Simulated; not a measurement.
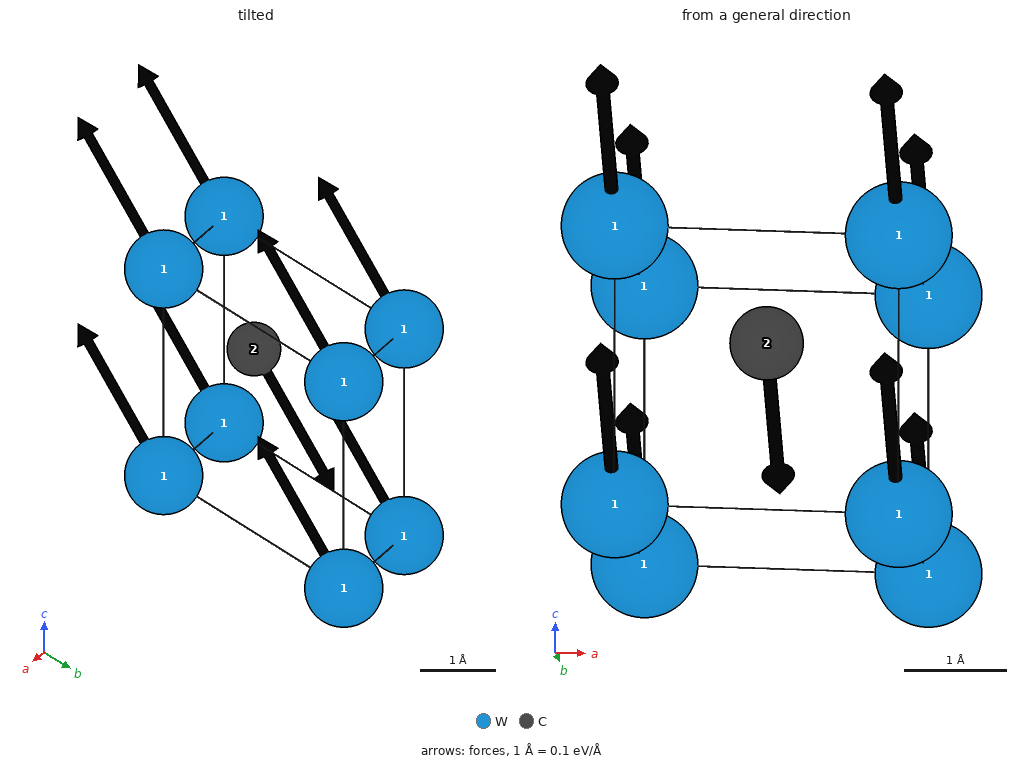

Crystal structure, spheres-only style, seen slightly off an axis and from a general direction. Lines trace the edges of the cell (the run's own, in a reduced setting). The arrows are the computed forces on the atoms.

System: WC. The numbers come from DFT PBE, scalar-relativistic, plane waves, PAW, using 420 eV cutoff, k-points about 0.14 Å⁻¹ apart, Gaussian smearing of 0.15 eV, no spin polarisation.

Is the structure at a minimum of the energy?

Answer. No. The atoms still feel forces of up to about 0.19 eV/Å, above a usual threshold of 0.01 to 0.03 eV/Å.

Where does the largest force act?

Answer. W1 and C2, about 0.19 eV/Å.

The initial geometry was a measured structure from the Crystallography Open Database. The cell was then strained or its atoms displaced on purpose. The program was used for an electronic-structure calculation on it.

Run time: the PBE single point behind this (2 atoms in its input) took 21 s (wall time) on one thread (processor not recorded). The program was a development build.
